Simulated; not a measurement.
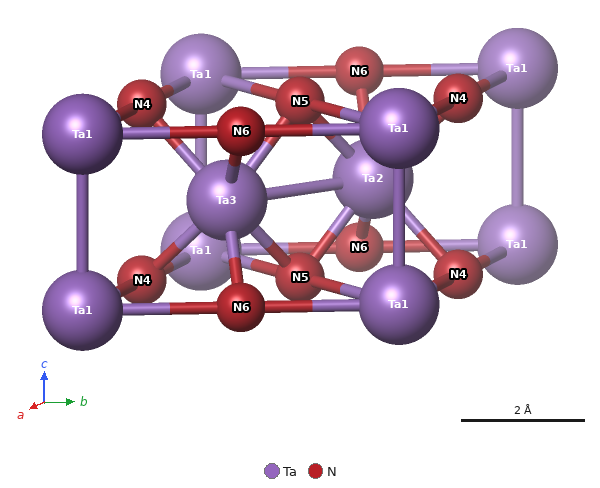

Figure 1. The structure as given in the input (ball-and-stick view of the cell of the calculation, seen slightly off an axis; atoms are numbered from 1 in the order of the input). An atom can appear more than once, as a periodic image.

## TaN: geometry relaxation

System: TaN (6 atoms in the cell).
Method: DFT PBEsol, scalar-relativistic, plane waves, PAW.

The structure derives from an entry of the Crystallography Open Database. The run did not end well. It belongs to a series of runs on one base structure; here: uniaxial strain along a, b, c and atoms relaxed: -6.0 %. Figures and captions count atoms from 1; the log counts them from 0 in places.

## Log
```
Engine: dft, aarch64-unknown-linux-gnu
Pseudopotentials: kind: paw
Pseudopotential: Ta, paw, valence charge 13, recommended cutoff 420 eV (normal), Ta.paw
Pseudopotential: N, paw, valence charge 5, recommended cutoff 420 eV (normal), N.paw
Functional definition: PBEsol
  exchange = pbesol_x
  correlation = pbesol_c
Crystal: 6 atoms, lattice volume = 65.975 Å³
Basis set: ecut = 420 eV, 1267 PW (Γ), exchange–correlation on 72×72×40 points (8 copies of the dense FFT grid, shifted against one another)
Bands: 33, of which v1, the nominal top of the filled ones, is band 27 counted from 1 (26 counted from 0)
Symmetry: 4 space group operations
Space group: P2/m (ITA 10), of the structure as read, at distance tolerance 4.0e-5 Å
k-points: 518 of 1728
Non-local potential: Ta, projectors of the file, l = 0: 3, l = 1: 2, l = 2: 2, l = 3: 1
Non-local potential: N, projectors of the file, l = 0: 2, l = 1: 2, l = 2: 1
PAW form: soft (Blöchl's): semilocal exchange-correlation on the pseudo side does not see the compensation charge
PAW frozen core: Ta, regenerated for the run's functional, and the local potential with it (the file was generated under x = pbe(κ = 0.804, μ = 0.2195149727645171), c = pbe(β = 0.06672455060314922))
PAW frozen core: N, regenerated for the run's functional, and the local potential with it (the file was generated under x = pbe(κ = 0.804, μ = 0.2195149727645171), c = pbe(β = 0.06672455060314922))
PAW one-centre angular grid: Ta, 590 points (default); XC on 64 Gauss nodes
PAW one-centre angular grid: N, 110 points (default); XC on 64 Gauss nodes
Initial density: superposition of atomic densities (neutral atoms: chi_scale 0, normalization atom), corrected by the library's trained network
Initial wavefunctions: pseudopotential atomic-orbital guess
Functional: x = pbesol(κ = 0.804, μ = 0.12345679012345678), c = pbesol(β = 0.046)
SCF iter   1: F=—  HF=-30560.054067 eV  |F-HF|=—  |Δ(HF+E_count)|=         —  Δρ=1.26e-2  dr2=1.81e-1  ethr=1.77e-3  ⟨swp⟩=5.3  Hψ=69688  notcnv=0
preconditioner: auto → Kerker (q_TF=auto, 2.639 Å⁻¹)  [metal: Δε(μ)=0.001 eV  Ē_g=9.336 eV  σ=0.100 eV  W_gap=0.01  n_scr=26 (ndim 8)  ℏωp=25.0 eV  f_vac=0.000  D(μ)=1.52/eV (n_scr^D=6)]
SCF iter   2: F=—  HF=-30560.027098 eV  |F-HF|=—  |Δ(HF+E_count)|=   2.70e-2  Δρ=4.76e-3  dr2=1.98e-2  ethr=3.35e-4  ⟨swp⟩=1.1  Hψ=21289  notcnv=0  defer=29
SCF iter   3: F=—  HF=-30560.023375 eV  |F-HF|=—  |Δ(HF+E_count)|=   3.72e-3  Δρ=2.10e-3  dr2=3.20e-3  ethr=3.66e-5  ⟨swp⟩=2.1  Hψ=19063  notcnv=0  defer=29
SCF iter   4: F=—  HF=-30560.022607 eV  |F-HF|=—  |Δ(HF+E_count)|=   7.68e-4  Δρ=6.04e-4  dr2=2.25e-4  ethr=5.93e-6  ⟨swp⟩=2.0  Hψ=22962  notcnv=0  defer=29
SCF iter   5: F=—  HF=-30560.022550 eV  |F-HF|=—  |Δ(HF+E_count)|=   5.72e-5  Δρ=1.55e-4  dr2=8.88e-6  ethr=4.17e-7  ⟨swp⟩=2.0  Hψ=23986  notcnv=0  defer=29
SCF iter   6: F=—  HF=-30560.022573 eV  |F-HF|=—  |Δ(HF+E_count)|=   2.31e-5  Δρ=2.37e-5  dr2=4.80e-7  ethr=1.64e-8  ⟨swp⟩=2.8  Hψ=29619  notcnv=0  defer=154
SCF iter   7: F=-30560.022573 eV  HF=-30560.022573 eV  |F-HF|=3.42e-8  |Δ(HF+E_count)|=   5.27e-8  Δρ=9.12e-6  dr2=4.56e-8  ethr=1.85e-10  ⟨swp⟩=10.0  Hψ=71194  notcnv=0
SCF 1 converged in 7 iterations: F = -30560.022573 eV  dr2 = 4.56e-8
  greatest PAW one-centre occupation: 1.000 electrons in one spin orbital (limit 2), on the Ta atom at site 2 (counted from 0), in its partial waves of l = 0
relax step   1: F+E_penalty+E_count = -30560.02257302 eV  Δ(F+E_penalty+E_count) = +0.000e0 eV  max|allowed force component| = 5.151e-1 eV/Å  Δτ_max = 0.0000 Å  P = +8.308 GPa  Ω = 65.975 Å³  fix = [a, alpha, beta, gamma]  reactions: a +20.111 GPa; gamma -1.247 GPa/rad  (7 SCF iters, dr2 threshold 1.00e-7 eV, accepted)
Crystal: 6 atoms, lattice volume = 66.852 Å³
Basis set: ecut = 420 eV, 1295 PW (Γ), exchange–correlation on 72×72×40 points (8 copies of the dense FFT grid, shifted against one another)
Initial density: handed on by an earlier stage of this run
Initial wavefunctions: those handed on with the density
iter 1 solved again at ethr=5.96e-5 eV; its pass at ethr=3.10e-3 eV (dr2=3.22e-2 eV) is discarded
SCF iter   1: F=—  HF=-30560.044963 eV  |F-HF|=—  |Δ(HF+E_count)|=         —  Δρ=5.62e-3  dr2=3.40e-2  ethr=5.96e-5  ⟨swp⟩=1.3  Hψ=93554  notcnv=0
preconditioner: auto → Kerker (q_TF=auto, 2.633 Å⁻¹)  [metal: Δε(μ)=0.009 eV  Ē_g=9.292 eV  σ=0.100 eV  W_gap=0.05  n_scr=26 (ndim 8)  ℏωp=24.9 eV  f_vac=0.000  D(μ)=1.29/eV (n_scr^D=6)]
SCF iter   2: F=—  HF=-30560.039693 eV  |F-HF|=—  |Δ(HF+E_count)|=   5.27e-3  Δρ=2.26e-3  dr2=5.03e-3  ethr=5.96e-5  ⟨swp⟩=2.0  Hψ=21505  notcnv=0
SCF iter   3: F=—  HF=-30560.038635 eV  |F-HF|=—  |Δ(HF+E_count)|=   1.06e-3  Δρ=9.77e-4  dr2=1.25e-3  ethr=9.31e-6  ⟨swp⟩=2.0  Hψ=19897  notcnv=0
SCF iter   4: F=—  HF=-30560.038278 eV  |F-HF|=—  |Δ(HF+E_count)|=   3.57e-4  Δρ=2.88e-4  dr2=8.62e-5  ethr=2.31e-6  ⟨swp⟩=2.1  Hψ=23447  notcnv=0
SCF iter   5: F=—  HF=-30560.038288 eV  |F-HF|=—  |Δ(HF+E_count)|=   9.74e-6  Δρ=1.22e-4  dr2=8.68e-6  ethr=1.60e-7  ⟨swp⟩=2.0  Hψ=24615  notcnv=0
SCF iter   6: F=—  HF=-30560.038286 eV  |F-HF|=—  |Δ(HF+E_count)|=   1.95e-6  Δρ=4.02e-5  dr2=1.53e-6  ethr=1.61e-8  ⟨swp⟩=2.0  Hψ=24778  notcnv=0
SCF iter   7: F=-30560.038285 eV  HF=-30560.038285 eV  |F-HF|=2.40e-8  |Δ(HF+E_count)|=   2.65e-7  Δρ=1.09e-5  dr2=5.97e-8  ethr=1.11e-9  ⟨swp⟩=7.0  Hψ=71616  notcnv=0
SCF 2 converged in 7 iterations: F = -30560.038285 eV  dr2 = 5.97e-8
relax step   2: F+E_penalty+E_count = -30560.03828543 eV  Δ(F+E_penalty+E_count) = -1.571e-2 eV  max|allowed force component| = 9.444e-2 eV/Å  Δτ_max = 0.0253 Å  P = +4.853 GPa  Ω = 66.852 Å³  energy of the carried Pulay correction = -2.611e-3 eV  fix = [a, alpha, beta, gamma]  reactions: a +15.566 GPa; gamma -0.674 GPa/rad  (7 SCF iters, dr2 threshold 6.00e-7 eV, accepted)
Crystal: 6 atoms, lattice volume = 66.832 Å³
Basis set: ecut = 420 eV, 1299 PW (Γ), exchange–correlation on 72×72×40 points (8 copies of the dense FFT grid, shifted against one another)
iter 1 solved again at ethr=3.97e-6 eV; its pass at ethr=3.10e-3 eV (dr2=2.15e-3 eV) is discarded
SCF iter   1: F=—  HF=-30560.040365 eV  |F-HF|=—  |Δ(HF+E_count)|=         —  Δρ=1.39e-3  dr2=2.14e-3  ethr=3.97e-6  ⟨swp⟩=2.1  Hψ=92508  notcnv=0
preconditioner: auto → Kerker (q_TF=auto, 2.633 Å⁻¹)  [metal: Δε(μ)=0.010 eV  Ē_g=9.297 eV  σ=0.100 eV  W_gap=0.06  n_scr=26 (ndim 8)  ℏωp=24.9 eV  f_vac=0.000  D(μ)=1.41/eV (n_scr^D=6)]
SCF iter   2: F=—  HF=-30560.040016 eV  |F-HF|=—  |Δ(HF+E_count)|=   3.49e-4  Δρ=7.15e-4  dr2=4.84e-4  ethr=3.97e-6  ⟨swp⟩=1.9  Hψ=17981  notcnv=0
SCF iter   3: F=—  HF=-30560.039905 eV  |F-HF|=—  |Δ(HF+E_count)|=   1.11e-4  Δρ=2.44e-4  dr2=8.27e-5  ethr=8.96e-7  ⟨swp⟩=2.4  Hψ=22043  notcnv=0
SCF iter   4: F=—  HF=-30560.039885 eV  |F-HF|=—  |Δ(HF+E_count)|=   2.02e-5  Δρ=8.92e-5  dr2=5.42e-6  ethr=1.53e-7  ⟨swp⟩=2.0  Hψ=23569  notcnv=0
SCF iter   5: F=—  HF=-30560.039883 eV  |F-HF|=—  |Δ(HF+E_count)|=   1.54e-6  Δρ=3.13e-5  dr2=6.90e-7  ethr=1.00e-8  ⟨swp⟩=2.0  Hψ=24764  notcnv=0
SCF iter   6: F=-30560.039883 eV  HF=-30560.039883 eV  |F-HF|=3.14e-8  |Δ(HF+E_count)|=   1.47e-7  Δρ=5.88e-6  dr2=3.86e-8  ethr=1.11e-9  ⟨swp⟩=5.4  Hψ=66338  notcnv=0
SCF 3 converged in 6 iterations: F = -30560.039883 eV  dr2 = 3.86e-8
relax step   3: F+E_penalty+E_count = -30560.03988297 eV  Δ(F+E_penalty+E_count) = -1.598e-3 eV  max|allowed force component| = 3.489e-2 eV/Å  Δτ_max = 0.0055 Å  P = +4.272 GPa  Ω = 66.832 Å³  energy of the carried Pulay correction = -2.554e-3 eV  fix = [a, alpha, beta, gamma]  reactions: a +15.624 GPa; gamma -0.719 GPa/rad  (6 SCF iters, dr2 threshold 6.00e-7 eV, accepted)
Crystal: 6 atoms, lattice volume = 66.643 Å³
Basis set: ecut = 420 eV, 1291 PW (Γ), exchange–correlation on 72×72×40 points (8 copies of the dense FFT grid, shifted against one another)
iter 1 solved again at ethr=5.82e-7 eV; its pass at ethr=3.10e-3 eV (dr2=3.14e-4 eV) is discarded
SCF iter   1: F=—  HF=-30560.041946 eV  |F-HF|=—  |Δ(HF+E_count)|=         —  Δρ=7.26e-4  dr2=3.28e-4  ethr=5.82e-7  ⟨swp⟩=2.6  Hψ=86626  notcnv=0
preconditioner: auto → Kerker (q_TF=auto, 2.634 Å⁻¹)  [metal: Δε(μ)=0.002 eV  Ē_g=9.327 eV  σ=0.100 eV  W_gap=0.01  n_scr=26 (ndim 8)  ℏωp=24.9 eV  f_vac=0.000  D(μ)=1.39/eV (n_scr^D=6)]
SCF iter   2: F=—  HF=-30560.041901 eV  |F-HF|=—  |Δ(HF+E_count)|=   4.49e-5  Δρ=2.80e-4  dr2=5.49e-5  ethr=5.82e-7  ⟨swp⟩=2.0  Hψ=24131  notcnv=0
SCF iter   3: F=—  HF=-30560.041887 eV  |F-HF|=—  |Δ(HF+E_count)|=   1.44e-5  Δρ=1.26e-4  dr2=1.20e-5  ethr=1.02e-7  ⟨swp⟩=2.0  Hψ=18412  notcnv=0
```

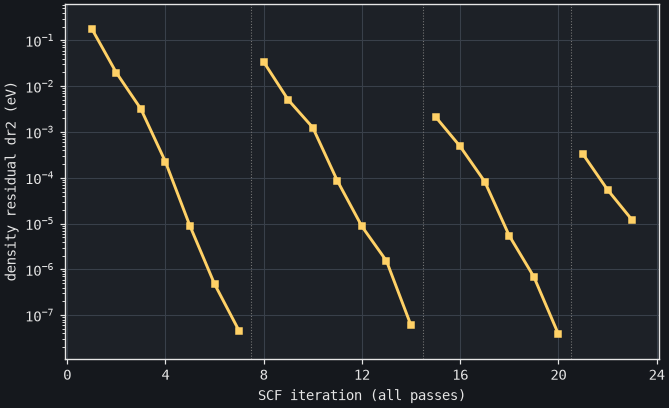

Figure 2. Convergence of the self-consistent field: density residual dr2 against the SCF iteration. Dotted lines part the SCF passes that the log prints in full.

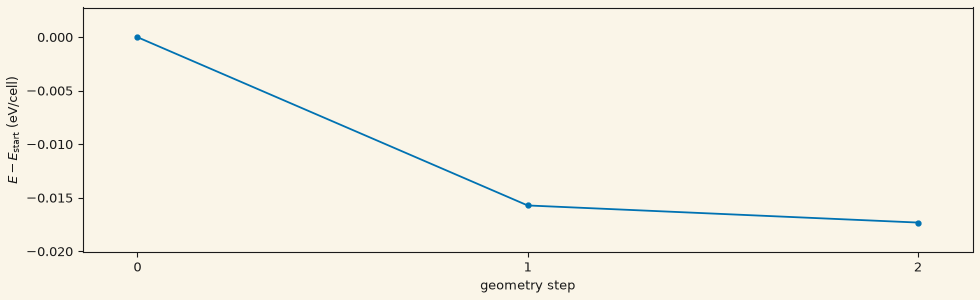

Figure 3. Progress of the relaxation, step by step (the first geometry is step 0 here and step 1 in the log).

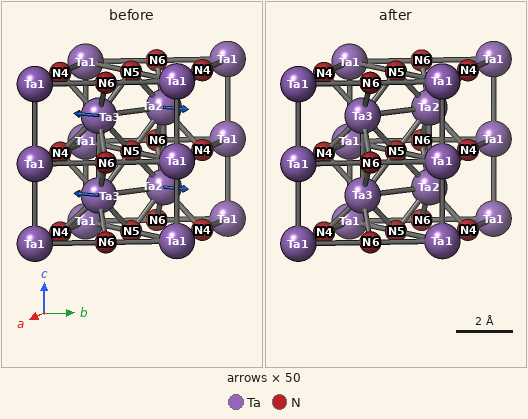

Figure 4. Before (left) and after (right) the relaxation, at one scale (ball-and-stick view of the cell of the calculation, repeated 1 × 1 × 2, seen slightly off an axis). The blue arrows give the displacements (without the part carried along by the change of the cell), magnified 50 times. The run was cut off at its time limit before it had confirmed the relaxation, so the last structure need not be the relaxed one. The energy falls by 17.3 meV per cell of the calculation in 2 geometry steps. The largest force component goes from 0.52 to 0.035 eV/Å. The pressure goes from 8.31 to 4.27 GPa. The largest moves relative to the cell, 0.021 Å, are those of Ta2 and Ta3. N stays in place. Cell: a stays at 4.893 Å, b 5.188 → 5.257 Å (+1.3 %), c 2.947 → 2.946 Å (0.0 %). Volume +1.3 %. Distances before and after: Ta2–Ta3 2.893 → 2.934 Å, Ta1–N6 2.594 → 2.629 Å, Ta1–N5 2.594 → 2.613 Å, Ta2–N5 2.065 → 2.079 Å. The space group (tolerance 0.01 Å) goes from Cmmm (No. 65) to P2/m (No. 10). (Atoms are counted from 1 in the order of the input.)

## Trajectory as extended XYZ (Å, eV, eV/Å), 3 frames, from step=1 to step=3
```
6
Lattice="4.8928 0.0000 0.0000 -2.4464 4.5754 0.0000 0.0000 0.0000 2.9471" Properties=species:S:1:pos:R:3:forces:R:3 step=1 energy=-30560.02257 pressure_GPa=8.31
Ta    0.0000    0.0000    0.0000    0.0000   0.0000   0.0000
Ta    0.0008    3.0610    1.4736   -0.0287   0.5151   0.0000
Ta    2.4456    1.5143    1.4736    0.0287  -0.5151   0.0000
N     2.4464    0.0000    0.0000    0.0000   0.0000   0.0000
N     1.2232    2.2877    0.0000    0.0000   0.0000   0.0000
N    -1.2232    2.2877    0.0000    0.0000   0.0000   0.0000
6
Lattice="4.8927 -0.0246 0.0000 -2.4693 4.6746 0.0000 0.0000 0.0000 2.9307" Properties=species:S:1:pos:R:3:forces:R:3 step=2 energy=-30560.03828 pressure_GPa=4.85
Ta    0.0000    0.0000    0.0000    0.0000   0.0000   0.0000
Ta   -0.0100    3.1445    1.4653   -0.0944  -0.0912   0.0000
Ta    2.4334    1.5055    1.4653    0.0944   0.0912   0.0000
N     2.4464   -0.0123    0.0000    0.0000   0.0000   0.0000
N     1.2117    2.3250    0.0000    0.0000   0.0000   0.0000
N    -1.2347    2.3373    0.0000    0.0000   0.0000   0.0000
6
Lattice="4.8928 -0.0173 0.0000 -2.4625 4.6449 0.0000 0.0000 0.0000 2.9462" Properties=species:S:1:pos:R:3:forces:R:3 step=3 energy=-30560.03988 pressure_GPa=4.27
Ta    0.0000    0.0000    0.0000    0.0000   0.0000   0.0000
Ta   -0.0086    3.1225    1.4731   -0.0082  -0.0349   0.0000
Ta    2.4388    1.5051    1.4731    0.0082   0.0349   0.0000
N     2.4464   -0.0086    0.0000    0.0000   0.0000   0.0000
N     1.2151    2.3138    0.0000    0.0000   0.0000   0.0000
N    -1.2313    2.3225    0.0000    0.0000   0.0000   0.0000
```

This output came from the following input.

## Input file
```yaml
crystal:
  lattice:
    - [4.8927840485, 0.0, 0.0]
    - [-2.4463920242, 4.5753557558, 0.0]
    - [0.0, 0.0, 2.947141202]
  atoms:
    - { symbol: Ta, position: [0.0, 0.0, 0.0] }
    - { symbol: Ta, position: [0.334667026, 0.6690250309, 0.5] }
    - { symbol: Ta, position: [0.665332974, 0.3309749691, 0.5] }
    - { symbol: "N", position: [0.5, 0.0, 0.0] }
    - { symbol: "N", position: [0.5, 0.5, 0.0] }
    - { symbol: "N", position: [0.0, 0.5, 0.0] }
basis:
  ecutwfc: 420
kpoints:
  mp_grid: { grid: [12, 12, 12] }
hamiltonian:
  xc: pbesol
scf:
  occupations: { method: gaussian, width: 0.1 }
output:
  forces: true
  stress: true
  eigenvalues: true
relax:
  adjacent_minimum: "off"
  f_tol: 0.008
  max_steps: 40
  cell: { stress_tol: 0.015, fix: [a, angles] }
```

Launch command:
```bash
dft run input.yaml --threads 1 --pin off --max-ram 2560MiB --backend cpu --events-out ev --progress --plain --runs-dir out
```

## Outcome

```json
{"quantity": "outcome", "value": "stopped at the time limit"}
{"quantity": "space group (tolerance 0.01 Å)", "value": "Cmmm (65) → P2/m (10)"}
{"quantity": "final cell", "value": "a = 4.893 Å, b = 5.257 Å, c = 2.946 Å, α = 90.00°, β = 90.00°, γ = 118.13°"}
{"quantity": "hardware", "value": "1 thread of Arm Neoverse V1, 24 GiB of memory available, shared host"}
{"quantity": "wall time", "value": "4.9 min"}
{"quantity": "peak memory", "value": "0.98 GiB"}
```

## What went wrong

The run was cut off by its time limit, so the output is incomplete.
